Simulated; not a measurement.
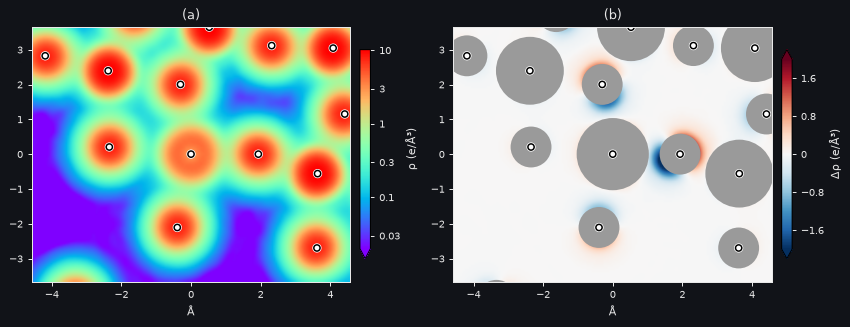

A point defect in TiO2, in a 48-site supercell (relaxed): (a) valence pseudo-density and (b) its difference from the perfect crystal, on a plane through the defect site (centre) and two of its neighbours; periodic copies of the defect may show near the edges. Circles mark nuclei; grey discs cover the cores in (b).

Host space group C2/m; k mesh 2×2×1, Gaussian smearing of 0.05 eV; spin-polarised. The host cell comes from a database of computed structures, not from a measurement. Periodic copies of the defect are only 7.5 Å apart, so its states may overlap. The defect started at one place with small seeded moments; other sites and spin states weren't tried.

Theory: DFT PBE, scalar-relativistic, plane waves, PAW.

Question: Which defect is it: Zr on a titanium site, an oxygen vacancy or interstitial H?

Answer: Zr on a titanium site: the site holds an atom whose density differs from that of its host twins. Counted by group, the number of valence electrons is unchanged (the map also holds the semicore shells that the PAW files keep).

Time and hardware: 3 timed runs behind this (inputs of 48 atoms) took 12 s to 2.7 min of wall time each, on 4 threads of Intel Xeon Platinum 8488C (Sapphire Rapids). The machines were shared, so the times are rough. The program was a development build.
